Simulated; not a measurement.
# Ti₁₂B: geometry relaxation (part 3 of 3)

Ti₁₂B (slab, 13 atoms in the cell); DFT LDA, scalar-relativistic, plane waves, PAW, PAW set soft_1, no spin polarisation; cutoff 420 eV, 6×6×1 k-mesh, Gaussian smearing of 0.1 eV. The structure derives from an entry of the Crystallography Open Database. The input holds or restrains some coordinates.

Geometry of the input (Å; fractional positions):
```
5.6584  0.0000  0.0000
-2.8292  4.9003  0.0000
0.0000  0.0000  19.8826
Ti 0.3333  0.1667  0.2012
Ti 0.3333  0.6667  0.2012
Ti 0.8333  0.1667  0.2012
Ti 0.8333  0.6667  0.2012
Ti 0.1667  0.3333  0.3114
Ti 0.1667  0.8333  0.3114
Ti 0.6667  0.3333  0.3114
Ti 0.6667  0.8333  0.3114
Ti 0.0000  0.0000  0.4216
Ti -0.0000  0.5000  0.4216
Ti 0.5000  0.0000  0.4216
Ti 0.5000  0.5000  0.4216
B  0.0833  0.3333  0.5021
```

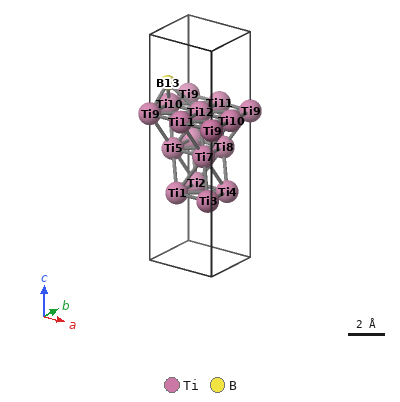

Fig. 1: The geometry at step 4 of the log (ball-and-stick view of the cell of the calculation, with the vacuum cut short, seen slightly off an axis; atoms are numbered from 1 in the order of the input).

Notes

Notes on the run: the PAW datasets were made with another functional; the exchange-correlation potential is rough where the density is thin.

The LDA relaxation behind this (13 atoms in its input) took 1.8 min of wall time on 2 threads of Intel Xeon 6975P-C (Granite Rapids), with a peak memory of 1.4 GiB. Command: `dft run input.yaml --threads 2 --pin off --max-ram 6144MiB --backend cpu --events-out ev --progress --plain --runs-dir out`. The host was shared, so the time is rough. The program was a development build.
